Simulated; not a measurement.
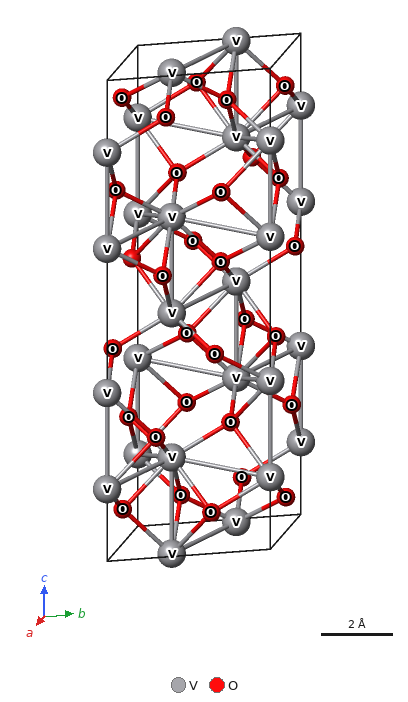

Figure 1. The input geometry (ball-and-stick view of the cell 3 times as large as that of the calculation, set on its symmetry axes, seen slightly off an axis). Near neighbours in the crystal (not all of them lie inside the picture): V has 6 O at 1.97 to 2.04 Å and 4 V at 2.80 to 2.89 Å; O has 4 V at 1.97 to 2.04 Å.

Field-gradient calculation, with input and output: V2O3 (part 1 of 2)

- system: V2O3 (R-3c, 10 atoms in the cell)
- method: DFT, PBE, plane-wave PAW, default files, scalar-relativistic, spin-polarised

The structure derives from an entry of the Crystallography Open Database. It belongs to a series of runs on one base structure; here: denser k-mesh and wider smearing, since the run found no gap. Figures and captions count atoms from 1; the log counts them from 0 in places.

### What the program printed
```
Engine: dft, x86_64-unknown-linux-gnu
Pseudopotentials: kind: paw
Pseudopotential: V, paw, valence charge 13, recommended cutoff 420 eV (normal), V.paw
Pseudopotential: O, paw, valence charge 6, recommended cutoff 420 eV (normal), O.paw
Functional definition: PBE
  parameter kappa = 0.804
  parameter beta = 0.06672455060314922
  exchange = pbe_x(kappa = kappa, mu = beta*pi^2/3)
  correlation = pbe_c(beta = beta)
Crystal: 10 atoms, lattice volume = 98.630 Å³
Basis set: ecut = 420 eV, 1899 PW (Γ), exchange–correlation on 80×80×80 points (8 copies of the dense FFT grid, shifted against one another)
Bands: 58, of which v1, the nominal top of the filled ones, is band 44 counted from 1 (43 counted from 0)
Symmetry: 12 space group operations
Space group: R-3c (ITA 167), of the structure as read, at distance tolerance 4.6e-5 Å
Magnetic group: BNS 167.103 (UNI 1333), of the structure as read, at distance tolerance 4.6e-5 Å
k-points: 85 of 729
Non-local potential: V, projectors of the file, l = 0: 3, l = 1: 2, l = 2: 3, l = 3: 1
Non-local potential: O, projectors of the file, l = 0: 2, l = 1: 2, l = 2: 1
PAW form: soft (Blöchl's): semilocal exchange-correlation on the pseudo side does not see the compensation charge
PAW one-centre angular grid: V, 590 points (default); XC on 64 Gauss nodes
PAW one-centre angular grid: O, 110 points (default); XC on 64 Gauss nodes
Initial density: superposition of atomic densities (chi_scale 0.1, normalization cell, long waves kept (reshape's long-wave potential 0.00 eV rms))
Starting moments: Σ|m| = 8 μB on 4 of 10 sites
Initial wavefunctions: pseudopotential atomic-orbital guess
Functional: x = pbe(κ = 0.804, μ = 0.2195149727645171), c = pbe(β = 0.06672455060314922)
SCF iter   1: F=—  HF=-15060.166666 eV  |F-HF|=—  |Δ(HF+E_count)|=         —  Δρ=5.02e-2 (↑5.02e-2 ↓2.69e-2)  dr2=3.74e0  dr2_m=4.91e-1  M=7.921 μB ∫|m|=8.285 μB  β_m=0.30  ethr=3.10e-3  ⟨swp⟩=6.1  Hψ=32924  notcnv=0  defer=21
Mixer restart at iter 1: flushing history
preconditioner: auto → Kerker (q_TF=auto, 2.677 Å⁻¹)  [metal: Δε(μ)=0.004 eV  Ē_g=10.073 eV  σ=0.050 eV  W_gap=0.02  n_scr=26 (ndim 8)  ℏωp=28.0 eV  f_vac=0.000  D(μ)=10.59/eV (n_scr^D=144)]
spin=Collinear: Kerker preconditioning applied to the charge; magnetization (m = ρ↑ − ρ↓) channel mixes plain (no charge-response kernel on spin).
SCF iter   2: F=—  HF=-15060.930207 eV  |F-HF|=—  |Δ(HF+E_count)|=   7.64e-1  Δρ=3.54e-2 (↑3.54e-2 ↓2.07e-2)  dr2=2.24e0  dr2_m=2.41e-1  M=7.942 μB ∫|m|=8.279 μB  β_m=0.65  ethr=3.10e-3  ⟨swp⟩=2.0  Hψ=12685  notcnv=0  defer=640
SCF iter   3: F=—  HF=-15061.537485 eV  |F-HF|=—  |Δ(HF+E_count)|=   6.07e-1  Δρ=6.29e-3 (↑6.29e-3 ↓6.11e-3)  dr2=2.40e-1  dr2_m=3.09e-3  M=7.990 μB ∫|m|=8.278 μB  β_m=0.82  ethr=2.54e-3  ⟨swp⟩=3.5  Hψ=19095  notcnv=0  defer=640
SCF iter   4: F=—  HF=-15061.501618 eV  |F-HF|=—  |Δ(HF+E_count)|=   3.59e-2  Δρ=4.47e-3 (↑4.47e-3 ↓2.52e-3)  dr2=4.56e-2  dr2_m=1.87e-3  M=7.987 μB ∫|m|=8.237 μB  β_m=0.91  ethr=2.73e-4  ⟨swp⟩=2.6  Hψ=17208  notcnv=0  defer=649
SCF iter   5: F=—  HF=-15061.517541 eV  |F-HF|=—  |Δ(HF+E_count)|=   1.59e-2  Δρ=2.94e-3 (↑2.94e-3 ↓2.19e-3)  dr2=1.82e-2  dr2_m=4.33e-4  M=7.987 μB ∫|m|=8.246 μB  β_m=0.78  ethr=5.18e-5  ⟨swp⟩=2.2  Hψ=18178  notcnv=0  defer=649
SCF iter   6: F=—  HF=-15061.518735 eV  |F-HF|=—  |Δ(HF+E_count)|=   1.19e-3  Δρ=7.09e-4 (↑7.09e-4 ↓5.42e-4)  dr2=1.56e-3  dr2_m=7.96e-5  M=7.986 μB ∫|m|=8.239 μB  β_m=0.89  ethr=2.07e-5  ⟨swp⟩=2.0  Hψ=16012  notcnv=0  defer=649
SCF iter   7: F=—  HF=-15061.520091 eV  |F-HF|=—  |Δ(HF+E_count)|=   1.36e-3  Δρ=2.72e-4 (↑2.72e-4 ↓1.97e-4)  dr2=1.88e-4  dr2_m=8.23e-6  M=7.986 μB ∫|m|=8.240 μB  β_m=0.94  ethr=1.77e-6  ⟨swp⟩=2.0  Hψ=13802  notcnv=0  defer=649
SCF iter   8: F=—  HF=-15061.520229 eV  |F-HF|=—  |Δ(HF+E_count)|=   1.38e-4  Δρ=8.08e-5 (↑8.08e-5 ↓5.58e-5)  dr2=1.25e-5  dr2_m=4.79e-7  M=7.986 μB ∫|m|=8.240 μB  β_m=0.97  ethr=2.13e-7  ⟨swp⟩=2.0  Hψ=14147  notcnv=0  defer=649
SCF iter   9: F=—  HF=-15061.520240 eV  |F-HF|=—  |Δ(HF+E_count)|=   1.07e-5  Δρ=1.44e-5 (↑1.44e-5 ↓1.21e-5)  dr2=4.67e-7  dr2_m=1.27e-8  M=7.986 μB ∫|m|=8.240 μB  β_m=0.99  ethr=1.42e-8  ⟨swp⟩=2.4  Hψ=16122  notcnv=0  defer=649
SCF iter  10: F=—  HF=-15061.520241 eV  |F-HF|=—  |Δ(HF+E_count)|=   6.52e-7  Δρ=3.30e-6 (↑3.30e-6 ↓2.93e-6)  dr2=2.83e-8  dr2_m=7.20e-10  M=7.986 μB ∫|m|=8.240 μB  β_m=0.99  ethr=5.30e-10  ⟨swp⟩=2.2  Hψ=16377  notcnv=0  defer=649
SCF iter  11: F=-15061.520241 eV  HF=-15061.520241 eV  |F-HF|=1.42e-9  |Δ(HF+E_count)|=   2.76e-8  Δρ=1.11e-6 (↑1.11e-6 ↓1.01e-6)  dr2=3.29e-9  dr2_m=3.49e-11  M=7.986 μB ∫|m|=8.240 μB  ethr=3.22e-11  ⟨swp⟩=7.9  Hψ=34766  notcnv=0
SCF 1 converged in 11 iterations: F = -15061.520241 eV  dr2 = 3.29e-9
  greatest PAW one-centre occupation: 1.000 electrons in one spin orbital (limit 2), on the V atom at site 3 (counted from 0), in its partial waves of l = 0
```

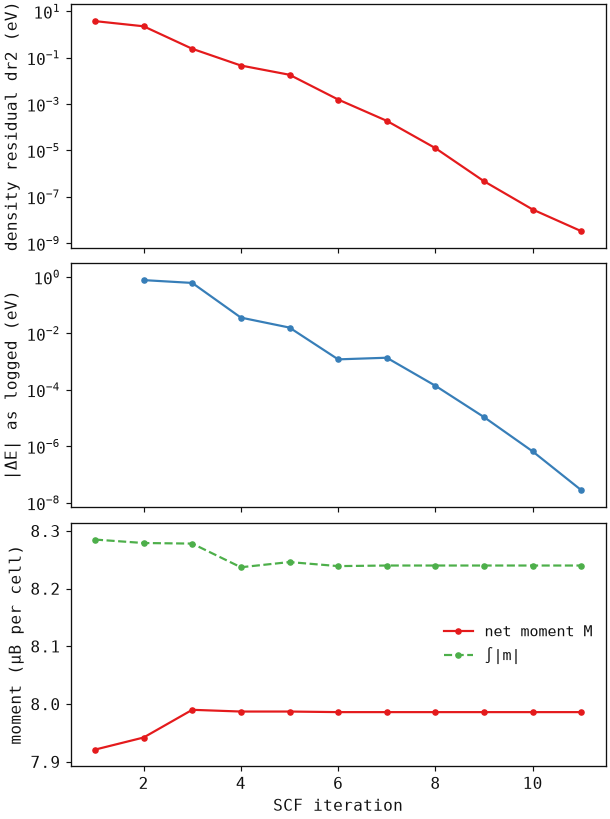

Figure 2. Convergence of the self-consistent field: density residual dr2, size of the energy change and magnetic moment against the SCF iteration. The residual falls at every step. The net moment stays at 8.0 μB per cell.

```
WARN: an SCF from antiferromagnetic starting moments (-2.00, -2.00, 2.00, 2.00, 0.00, 0.00, 0.00, 0.00, 0.00, 0.00 Bohr magnetons, atom by atom) was not made, by what the run has read of turns of its moments that order reads lower: the deck asks for what bars it, or types moments that do (magnetization.spin_polarized, in the input reference, names some of the keys), or the run goes by scf.lower_state_search: light, the default, which as a rule tries one only behind a close that has lost an order of both signs, or on which an open d or half-filled 4f shell of a PAW file has lost a moment that was set nearer to Hund's than to what is left; or, under a Hubbard U, one that names an f shell that the input leaves bare beside given moments, or a larger moment for a shell of low spin that is given one. standard, with a start from the atoms, tries one behind each close (in a relaxation, ahead of its steps or at their end). To set out from that order, type those moments (crystal.atoms[].spin; where shells were raised to Hund's moment, beside crystal.symmetry.detect: false) under scf.lower_state_search: light. The bands of the close that named these starting moments, or of the one ahead of a search that led to it (under cold or Methfessel-Paxton smearing those of the Gaussian ahead of it) read a cost of -71.66 meV for the turn to them, carried on from a small turn (-71.66 by the pairs of d shells alone)
SCF converged after 11 iterations
Magnetization: 7.9863 μB (47.9931 up, 40.0069 down)
Absolute magnetization: 8.2408 μB (∫|ρ↑−ρ↓|, with the PAW one-centre terms)
Spin contamination: 0.0500 ħ² per cell (⟨S²⟩ above its minimum at these occupations)
Per-site moments (μB) at R_I (Å): [(1.5046187708002645, 0.8127288917689208), (1.5046187708002652, 0.8127288917689209), (1.5046187708002645, 0.8127288917689208), (1.5046187708002645, 0.8127288917689208), (-0.009592905461482974, 0.8127288917689209), (-0.00959290546148315, 0.8127288917689208), (-0.009592905461483083, 0.8127288917689208), (-0.009592905461482995, 0.8127288917689209), (-0.009592905461482846, 0.8127288917689208), (-0.009592905461483022, 0.8127288917689209)]
Free energy (F): -15061.520241 eV
Harris-Foulkes:  -15061.520241 eV  (|F-HF|=1.42e-9)
Internal energy: -15061.447721 eV  (E = F + TS)
E sigma→0 (E₀):  -15061.483981 eV
Entropy (-TS):   -0.072519 eV (-7.252 meV/atom)
Fermi energy:    13.538814 eV
--- Per-component energies (eV) ---
  E_band       = -713.030675
  E_kinetic    = 2399.536630
  E_local      = -6112.797532  (includes V_loc(G=0)·N_el)
  E_nonlocal   = 110.487250
  E_hartree    = 2561.444390
  E_xc         = -963.821079
  E_vxc        = -1225.676850  (∫ρ·V_xc dr)
  E_paw        = -5402.877698  (= ΣΔE_a)
  E_vpaw       = -1007.483193  (= ΣTr[D̂ρ^β])
  E_aug_tail   = 0.016091  (compensation charges beyond the density's cutoff)
  E_ewald      = -7653.435774
  E_smearing   = -0.072519  (= −TS)
  E_closure    = 0.000000  (closes the sum)
  Σ components = -15061.520241   (vs F -15061.520241, Δ=0.00e0)
--- Forces (eV/Å), atoms counted from 1 ---
  atom   1  V      0.00000000    -0.00000000    -0.07450692
  atom   2  V     -0.00000000     0.00000000     0.07450692
  atom   3  V     -0.00000000     0.00000000     0.07450692
  atom   4  V     -0.00000000    -0.00000000    -0.07450692
  atom   5  O     -0.46266629    -0.80136152     0.00000000
  atom   6  O      0.92533257     0.00000000     0.00000000
  atom   7  O     -0.46266629     0.80136152    -0.00000000
  atom   8  O      0.46266629     0.80136152    -0.00000000
  atom   9  O     -0.92533257     0.00000000     0.00000000
  atom  10  O      0.46266629    -0.80136152     0.00000000
  max |Σ_I F_I| component: 2.22e-16 eV/Å
--- Stress (GPa, compression-positive) ---
        8.394442       0.000000       0.000000
        0.000000       8.394442      -0.000000
        0.000000      -0.000000       7.520807
  P = ⅓ Tr σ = 8.1032 GPa (81.032 kbar)
```

Run time: the run behind this (10 atoms in its input) took 9.5 s on 4 threads of AMD EPYC 9R45 (Zen 5), with a peak memory of 1 GiB. The command was `dft run input.yaml --threads 4 --pin off --max-ram 8192MiB --backend cpu --events-out ev --progress --plain --runs-dir out`. The host was shared, and the program was a development build.
